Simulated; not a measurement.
# Run report: SiO2, geometry relaxation (part 3 of 3)

SiO2 (P2₁2₁2₁, 24 atoms in the cell); DFT, r2SCAN, plane-wave PAW, default files, scalar-relativistic, no spin polarisation; cutoff 500 eV, 4×4×4 k-mesh, Fermi–Dirac smearing of 0.01 eV. The structure derives from a Materials Project entry. It belongs to a series of runs on one base structure; here: functional r2SCAN, ions relaxed at fixed cell.

Geometry of the input (Å; fractional positions):
```
6.8759  0.0000  0.0000
0.0000  7.0117  0.0000
0.0000  0.0000  7.0126
Si 0.7507  0.7436  0.6951
Si 0.0077  0.5551  0.9956
Si 0.4923  0.4449  0.4956
Si 0.2507  0.7564  0.3049
Si 0.7493  0.2564  0.1951
Si 0.9923  0.0551  0.5044
Si 0.2493  0.2436  0.8049
Si 0.5077  0.9449  0.0044
O  0.0587  0.1800  0.6863
O  0.9413  0.6800  0.8137
O  0.5754  0.8037  0.8357
O  0.6897  0.0791  0.0605
O  0.0754  0.6963  0.1643
O  0.1897  0.4209  0.9395
O  0.1769  0.9303  0.4362
O  0.6769  0.5697  0.5638
O  0.4413  0.8200  0.1863
O  0.9246  0.1963  0.3357
O  0.3103  0.5791  0.4395
O  0.5587  0.3200  0.3137
O  0.3231  0.0697  0.9362
O  0.8103  0.9209  0.5605
O  0.8231  0.4303  0.0638
O  0.4246  0.3037  0.6643
```

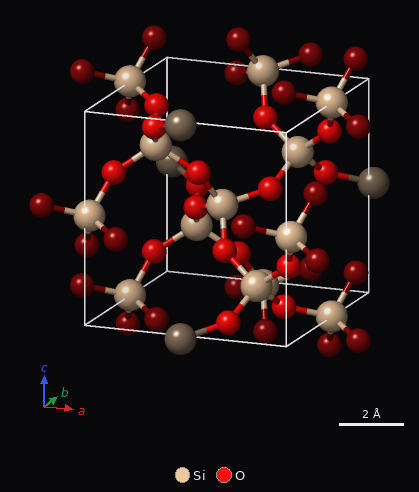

**Figure 1.** The geometry at step 5 of the log (ball-and-stick view of the cell of the calculation, seen slightly off an axis; neighbours outside the cell are drawn fainter).

Output, continued:
```
  k-point 0: bands = ["-19.3611", "-18.4528", "-18.4527", "-18.4254", "-18.4248", "-18.4035", "-18.4034", "-17.3402", "-17.3399", "-17.3236", "-17.3235", "-17.3189", "-17.2665", "-17.2614", "-17.2553", "-17.2550", "-8.4228", "-6.4624", "-6.4619", "-6.3345", "-6.3341", "-6.3340", "-6.3334", "-4.7762", "-4.6456", "-4.6451", "-4.1371", "-4.0319", "-4.0311", "-3.9719", "-3.8753", "-3.8748", "-1.9962", "-1.9959", "-1.9682", "-1.9279", "-1.9276", "-1.8020", "-1.8017", "-1.4447", "-1.4445", "-1.3383", "-1.2268", "-1.1959", "-1.1947", "-0.9202", "-0.6926", "-0.6716", "-0.6712", "-0.2850", "-0.2848", "-0.2545", "-0.2544", "-0.2446", "-0.2387", "-0.2385", "0.3768", "0.4819", "0.4823", "0.5420", "0.5421", "0.7416", "0.7417", "1.0750", "7.4522", "10.5663", "10.5677", "10.7449", "10.7466", "10.7488", "10.7515", "11.2788", "11.2792", "11.6662", "11.6663", "11.6702", "12.1015", "12.1029", "12.2369", "12.9687", "13.1214", "13.1219", "13.3156", "13.3158", "13.4606", "13.4619", "13.4986", "13.7905"]
  k-point 1: bands = ["-19.2940", "-18.7949", "-18.4484", "-18.4454", "-18.4287", "-18.4105", "-18.0045", "-17.3573", "-17.3395", "-17.3297", "-17.3232", "-17.3150", "-17.3107", "-17.2758", "-17.2712", "-17.2637", "-8.2595", "-7.1473", "-6.4310", "-6.3389", "-6.3234", "-6.3234", "-5.6869", "-4.7685", "-4.6879", "-4.5491", "-4.1684", "-4.1514", "-4.0773", "-4.0085", "-3.9869", "-3.9206", "-2.0990", "-2.0725", "-1.9779", "-1.9231", "-1.9007", "-1.7777", "-1.6686", "-1.3775", "-1.2699", "-1.2500", "-1.2253", "-1.0754", "-0.9874", "-0.9067", "-0.8430", "-0.7159", "-0.7081", "-0.6889", "-0.3835", "-0.2855", "-0.2485", "-0.1888", "-0.0419", "0.1337", "0.2822", "0.3656", "0.4405", "0.4948", "0.6265", "0.6705", "0.6854", "0.9886", "7.7980", "9.7886", "10.6873", "10.7224", "10.8099", "10.8999", "10.9254", "11.2400", "11.3000", "11.6940", "11.7390", "11.8081", "11.9175", "12.2103", "12.2104", "12.4623", "12.8050", "13.2102", "13.2187", "13.3060", "13.3930", "13.4689", "13.5098", "13.7162"]
  k-point 2: bands = ["-19.0989", "-19.0989", "-18.4383", "-18.4383", "-18.4277", "-18.4277", "-17.6280", "-17.6280", "-17.3327", "-17.3327", "-17.3035", "-17.3035", "-17.2937", "-17.2937", "-17.2859", "-17.2859", "-7.8046", "-7.8046", "-6.3720", "-6.3720", "-6.3126", "-6.3126", "-5.1252", "-5.1252", "-4.4509", "-4.4509", "-4.2993", "-4.2993", "-4.1420", "-4.1420", "-3.9837", "-3.9837", "-2.1378", "-2.1378", "-1.9945", "-1.9945", "-1.7853", "-1.7853", "-1.3055", "-1.3055", "-1.2377", "-1.2377", "-1.1021", "-1.1021", "-0.9289", "-0.9289", "-0.8553", "-0.8553", "-0.7714", "-0.7714", "-0.3679", "-0.3679", "-0.1334", "-0.1334", "0.1799", "0.1799", "0.1904", "0.1904", "0.4682", "0.4682", "0.5704", "0.5704", "0.7985", "0.7985", "8.6861", "8.6861", "10.7235", "10.7235", "11.0059", "11.0059", "11.2000", "11.2000", "11.3250", "11.3250", "11.7244", "11.7244", "12.0823", "12.0823", "12.5219", "12.5219", "12.8027", "12.8027", "12.8383", "12.8383", "13.3903", "13.3903", "13.5282", "13.5282"]
  k-point 26: bands = ["-18.9013", "-18.9013", "-18.9013", "-18.9013", "-17.9292", "-17.9292", "-17.9292", "-17.9292", "-17.3157", "-17.3157", "-17.3157", "-17.3157", "-17.2578", "-17.2578", "-17.2578", "-17.2578", "-7.4180", "-7.4180", "-7.4180", "-7.4180", "-5.1698", "-5.1698", "-5.1698", "-5.1698", "-4.3477", "-4.3477", "-4.3477", "-4.3477", "-4.3313", "-4.3313", "-4.3313", "-4.3313", "-2.1478", "-2.1478", "-2.1478", "-2.1478", "-1.4348", "-1.4348", "-1.4348", "-1.4348", "-1.1780", "-1.1780", "-1.1780", "-1.1780", "-0.8943", "-0.8943", "-0.8943", "-0.8943", "-0.6185", "-0.6185", "-0.6185", "-0.6185", "0.0552", "0.0552", "0.0552", "0.0552", "0.1431", "0.1431", "0.1431", "0.1431", "0.8834", "0.8834", "0.8834", "0.8834", "10.0259", "10.0259", "10.0259", "10.0259", "10.7680", "10.7680", "10.7680", "10.7680", "11.2640", "11.2640", "11.2640", "11.2640", "12.2533", "12.2533", "12.2533", "12.2533", "12.4261", "12.4261", "12.4261", "12.4261", "13.5075", "13.5075", "13.5075", "13.5075"]
--- Relaxed structure (7 steps of the walk, 6 accepted, 0 SCFs on fresh bases) ---
  F+E_penalty+E_count = -14240.60686606 eV   max|allowed force component| = 2.961e-3 eV/Å
  atoms:
    - { symbol: Si, position: [0.7499111756696871, 0.750652281462133, 0.6952265037172377] }
    - { symbol: Si, position: [-0.0007804700500702417, 0.5547722179281108, 1.0004522192925747] }
    - { symbol: Si, position: [0.5007804700500702, 0.445227782071889, 0.5004522192925747] }
    - { symbol: Si, position: [0.24991117566968718, 0.7493477185378667, 0.30477349628276235] }
    - { symbol: Si, position: [0.7500888243303129, 0.24934771853786689, 0.1952265037172377] }
    - { symbol: Si, position: [1.0007804700500704, 0.05477221792811094, 0.49954778070742517] }
    - { symbol: Si, position: [0.2500888243303128, 0.2506522814621331, 0.8047734962827622] }
    - { symbol: Si, position: [0.49921952994992974, 0.945227782071889, -0.0004522192925747813] }
    - { symbol: O, position: [0.06721803027219309, 0.18911799898718246, 0.6744050793314679] }
    - { symbol: O, position: [0.932781969727807, 0.6891179989871822, 0.825594920668532] }
    - { symbol: O, position: [0.5654821193076255, 0.812553614286935, 0.8233264878892632] }
    - { symbol: O, position: [0.6830050488987903, 0.07397504117623192, 0.06187443722183276] }
    - { symbol: O, position: [0.06548211930762554, 0.6874463857130648, 0.17667351211073676] }
    - { symbol: O, position: [0.18300504889879035, 0.42602495882376806, 0.938125562778167] }
    - { symbol: O, position: [0.18429070727898014, 0.9250203819439722, 0.4384908423690489] }
    - { symbol: O, position: [0.68429070727898, 0.5749796180560278, 0.561509157630951] }
    - { symbol: O, position: [0.43278196972780697, 0.8108820010128176, 0.174405079331468] }
    - { symbol: O, position: [0.9345178806923745, 0.18744638571306493, 0.3233264878892633] }
    - { symbol: O, position: [0.31699495110120973, 0.5739750411762319, 0.43812556277816717] }
    - { symbol: O, position: [0.567218030272193, 0.3108820010128175, 0.3255949206685319] }
    - { symbol: O, position: [0.31570929272101983, 0.07497961805602776, 0.9384908423690489] }
    - { symbol: O, position: [0.8169949511012097, 0.9260249588237681, 0.5618744372218327] }
    - { symbol: O, position: [0.81570929272102, 0.4250203819439721, 0.06150915763095101] }
    - { symbol: O, position: [0.43451788069237446, 0.312553614286935, 0.6766735121107366] }
--- Löwdin populations: 24 sites ---
  site symbol       q [e]
     0     Si      2.1250
     1     Si      2.1250
     2     Si      2.1250
     3     Si      2.1250
     4     Si      2.1250
     5     Si      2.1250
     6     Si      2.1250
     7     Si      2.1250
     8      O      6.8282
     9      O      6.8282
    10      O      6.8281
    11      O      6.8282
    12      O      6.8281
    13      O      6.8282
    14      O      6.8281
    15      O      6.8281
    16      O      6.8282
    17      O      6.8281
    18      O      6.8282
    19      O      6.8282
    20      O      6.8281
    21      O      6.8282
    22      O      6.8281
    23      O      6.8281
  spilling = 0.013668 (of n_electrons = 128.000000)
```

File populations.tsv:
```
# site	symbol	l	j	q
# orbitals = lowdin
# n_electrons = 128.000000
# spilling = 0.013668
0	Si	0_3S	-	0.659963
0	Si	1_3P	-	1.465065
1	Si	0_3S	-	0.659956
1	Si	1_3P	-	1.465077
2	Si	0_3S	-	0.659956
2	Si	1_3P	-	1.465077
3	Si	0_3S	-	0.659963
3	Si	1_3P	-	1.465065
4	Si	0_3S	-	0.659963
4	Si	1_3P	-	1.465065
5	Si	0_3S	-	0.659956
5	Si	1_3P	-	1.465077
6	Si	0_3S	-	0.659963
6	Si	1_3P	-	1.465065
7	Si	0_3S	-	0.659956
7	Si	1_3P	-	1.465077
8	O	0_2S	-	1.605676
8	O	1_2P	-	5.222507
9	O	0_2S	-	1.605676
9	O	1_2P	-	5.222507
10	O	0_2S	-	1.606049
10	O	1_2P	-	5.222045
11	O	0_2S	-	1.605650
11	O	1_2P	-	5.222565
12	O	0_2S	-	1.606049
12	O	1_2P	-	5.222045
13	O	0_2S	-	1.605650
13	O	1_2P	-	5.222565
14	O	0_2S	-	1.606038
14	O	1_2P	-	5.222047
15	O	0_2S	-	1.606038
15	O	1_2P	-	5.222047
16	O	0_2S	-	1.605676
16	O	1_2P	-	5.222507
17	O	0_2S	-	1.606049
17	O	1_2P	-	5.222045
18	O	0_2S	-	1.605650
18	O	1_2P	-	5.222565
19	O	0_2S	-	1.605676
19	O	1_2P	-	5.222507
20	O	0_2S	-	1.606038
20	O	1_2P	-	5.222047
21	O	0_2S	-	1.605650
21	O	1_2P	-	5.222565
22	O	0_2S	-	1.606038
22	O	1_2P	-	5.222047
23	O	0_2S	-	1.606049
23	O	1_2P	-	5.222045
```

Trajectory as extended XYZ (Å, eV, eV/Å), 4 of the 7 frames kept, from step=1 to step=7:
```
24
Lattice="6.8759 0.0000 0.0000 0.0000 7.0117 0.0000 0.0000 0.0000 7.0126" Properties=species:S:1:pos:R:3:forces:R:3 step=1 energy=-14240.59722
Si    5.1616    5.2139    4.8747    0.0050   0.0137   0.0337
Si    0.0527    3.8921    6.9816   -0.0089  -0.0373   0.0072
Si    3.3852    3.1196    3.4753    0.0089   0.0373   0.0072
Si    1.7237    5.3037    2.1379    0.0050  -0.0137  -0.0337
Si    5.1521    1.7978    1.3684   -0.0050  -0.0137   0.0337
Si    6.8232    0.3862    3.5373    0.0089  -0.0373  -0.0072
Si    1.7142    1.7080    5.6442   -0.0050   0.0137  -0.0337
Si    3.4906    6.6255    0.0310   -0.0089   0.0373  -0.0072
O     0.4035    1.2624    4.8127    0.0062   0.0056  -0.0096
O     6.4724    4.7682    5.7062   -0.0062   0.0056   0.0096
O     3.9560    5.6357    5.8603   -0.0134   0.0089  -0.0047
O     4.7421    0.5549    0.4240   -0.0018  -0.0002   0.0032
O     0.5181    4.8819    1.1523   -0.0134  -0.0089   0.0047
O     1.3041    2.9510    6.5886   -0.0018   0.0002  -0.0032
O     1.2162    6.5233    3.0590    0.0065  -0.0037   0.0004
O     4.6541    3.9943    3.9536    0.0065   0.0037  -0.0004
O     3.0344    5.7493    1.3064   -0.0062  -0.0056  -0.0096
O     6.3577    1.3760    2.3540    0.0134  -0.0089  -0.0047
O     2.1338    4.0608    3.0823    0.0018  -0.0002  -0.0032
O     3.8414    2.2435    2.1999    0.0062  -0.0056   0.0096
O     2.2217    0.4884    6.5653   -0.0065   0.0037   0.0004
O     5.5717    6.4568    3.9303    0.0018   0.0002   0.0032
O     5.6597    3.0174    0.4473   -0.0065  -0.0037  -0.0004
O     2.9198    2.1298    4.6586    0.0134   0.0089   0.0047
24
Lattice="6.8759 0.0000 0.0000 0.0000 7.0117 0.0000 0.0000 0.0000 7.0126" Properties=species:S:1:pos:R:3:forces:R:3 step=3 energy=-14240.59944
Si    5.1609    5.2213    4.8796    0.0076  -0.0172  -0.0046
Si    0.0445    3.8869    6.9853    0.0185   0.0108  -0.0020
Si    3.3934    3.1248    3.4790   -0.0185  -0.0108  -0.0020
Si    1.7230    5.2963    2.1330    0.0076   0.0172   0.0046
Si    5.1528    1.7904    1.3733   -0.0076   0.0172  -0.0046
Si    6.8313    0.3811    3.5336   -0.0185   0.0108   0.0020
Si    1.7149    1.7154    5.6393   -0.0076  -0.0172   0.0046
Si    3.4825    6.6307    0.0273    0.0185  -0.0108   0.0020
O     0.4099    1.2659    4.8031    0.0049   0.0108  -0.0122
O     6.4660    4.7718    5.7158   -0.0049   0.0108   0.0122
O     3.9489    5.6437    5.8548   -0.0132   0.0095  -0.0204
O     4.7367    0.5528    0.4258   -0.0010  -0.0033   0.0101
O     0.5109    4.8739    1.1578   -0.0132  -0.0095   0.0204
O     1.2988    2.9530    6.5868   -0.0010   0.0033  -0.0101
O     1.2217    6.5170    3.0562    0.0079  -0.0009   0.0161
O     4.6596    4.0006    3.9564    0.0079   0.0009  -0.0161
O     3.0280    5.7458    1.2968   -0.0049  -0.0108  -0.0122
O     6.3649    1.3680    2.3485    0.0132  -0.0095  -0.0204
O     2.1392    4.0587    3.0805    0.0010  -0.0033  -0.0101
O     3.8478    2.2399    2.2095    0.0049  -0.0108   0.0122
O     2.2162    0.4947    6.5626   -0.0079   0.0009   0.0161
O     5.5771    6.4589    3.9321    0.0010   0.0033   0.0101
O     5.6541    3.0111    0.4501   -0.0079  -0.0009  -0.0161
O     2.9270    2.1378    4.6641    0.0132   0.0095   0.0204
24
Lattice="6.8759 0.0000 0.0000 0.0000 7.0117 0.0000 0.0000 0.0000 7.0126" Properties=species:S:1:pos:R:3:forces:R:3 step=5 energy=-14240.60604
Si    5.1558    5.2675    4.8739    0.0025   0.0181  -0.0077
Si   -0.0104    3.8911    7.0189   -0.0115  -0.0022  -0.0063
Si    3.4483    3.1206    3.5126    0.0115   0.0022  -0.0063
Si    1.7178    5.2500    2.1387    0.0025  -0.0181   0.0077
Si    5.1580    1.7442    1.3676   -0.0025  -0.0181  -0.0077
Si    6.8862    0.3852    3.5000    0.0115  -0.0022   0.0063
Si    1.7201    1.7617    5.6450   -0.0025   0.0181   0.0077
Si    3.4275    6.6265   -0.0063   -0.0115   0.0022   0.0063
O     0.4665    1.3326    4.7236    0.0125  -0.0094  -0.0168
O     6.4094    4.8384    5.7954   -0.0125  -0.0094   0.0168
O     3.8809    5.7026    5.7639    0.0214  -0.0030   0.0110
O     4.6930    0.5145    0.4327   -0.0004   0.0185   0.0222
O     0.4430    4.8150    1.2487    0.0214   0.0030  -0.0110
O     1.2551    2.9914    6.5800   -0.0004  -0.0185  -0.0222
O     1.2728    6.4831    3.0788   -0.0198   0.0070  -0.0106
O     4.7108    4.0344    3.9338   -0.0198  -0.0070   0.0106
O     2.9715    5.6791    1.2172   -0.0125   0.0094  -0.0168
O     6.4329    1.3091    2.2576   -0.0214   0.0030   0.0110
O     2.1828    4.0203    3.0737    0.0004   0.0185  -0.0222
O     3.9044    2.1733    2.2891    0.0125   0.0094   0.0168
O     2.1651    0.5286    6.5851    0.0198  -0.0070  -0.0106
O     5.6207    6.4972    3.9390    0.0004  -0.0185   0.0222
O     5.6030    2.9773    0.4275    0.0198   0.0070   0.0106
O     2.9950    2.1967    4.7550   -0.0214  -0.0030  -0.0110
24
Lattice="6.8759 0.0000 0.0000 0.0000 7.0117 0.0000 0.0000 0.0000 7.0126" Properties=species:S:1:pos:R:3:forces:R:3 step=7 energy=-14240.60687
Si    5.1563    5.2634    4.8754    0.0018   0.0018   0.0012
Si   -0.0054    3.8899    7.0158    0.0008   0.0006  -0.0019
Si    3.4433    3.1218    3.5095   -0.0008  -0.0006  -0.0019
Si    1.7184    5.2542    2.1373    0.0018  -0.0018  -0.0012
Si    5.1575    1.7484    1.3690   -0.0018  -0.0018   0.0012
Si    6.8812    0.3840    3.5031   -0.0008   0.0006   0.0019
Si    1.7196    1.7575    5.6436   -0.0018   0.0018  -0.0012
Si    3.4326    6.6277   -0.0032    0.0008  -0.0006   0.0019
O     0.4622    1.3260    4.7293    0.0018  -0.0012  -0.0004
O     6.4137    4.8319    5.7896   -0.0018  -0.0012   0.0004
O     3.8882    5.6974    5.7737    0.0030  -0.0006   0.0023
O     4.6962    0.5187    0.4339   -0.0005   0.0015   0.0019
O     0.4502    4.8202    1.2389    0.0030   0.0006  -0.0023
O     1.2583    2.9872    6.5787   -0.0005  -0.0015  -0.0019
O     1.2672    6.4860    3.0750   -0.0018   0.0009  -0.0015
O     4.7051    4.0316    3.9376   -0.0018  -0.0009   0.0015
O     2.9757    5.6857    1.2230   -0.0018   0.0012  -0.0004
O     6.4256    1.3143    2.2674   -0.0030   0.0006   0.0023
O     2.1796    4.0245    3.0724    0.0005   0.0015  -0.0019
O     3.9001    2.1798    2.2833    0.0018   0.0012   0.0004
O     2.1708    0.5257    6.5813    0.0018  -0.0009  -0.0015
O     5.6175    6.4930    3.9402    0.0005  -0.0015   0.0019
O     5.6087    2.9801    0.4313    0.0018   0.0009   0.0015
O     2.9877    2.1915    4.7452   -0.0030  -0.0006  -0.0023
```

Key numbers:

| quantity | value |
| --- | --- |
| outcome | converged |
| space group (tolerance 0.01 Å) | P2₁2₁2₁ (19) |
| electrons treated | 128 |
| free energy | −14240.6069 eV |
| Fermi energy | 4.264 eV |
| gap on the k-point mesh | 6.38 eV |
| pressure | 0.21 GPa |
| final volume | 338.09 Å³ |
| field gradient V_zz (10²¹ V/m²) | Si −0.39, Si −0.39, Si −0.39, Si −0.39, Si −0.39, Si −0.39, Si −0.39, Si −0.39 (the first 8 of 24 sites) |
| largest force (length of the vector) at the end | 0.004 eV/Å |
| final cell | a = 6.876 Å, b = 7.012 Å, c = 7.013 Å, α = 90.00°, β = 90.00°, γ = 90.00° |
| hardware | 4 threads of Arm Neoverse V1, 24 GiB of memory available, shared host |
| wall time | 6.1 min (CPU time 24 min) |
| peak memory | 2.4 GiB |

Notes:

Warnings of the run: the SCF threshold is looser than advised for the printed stress.
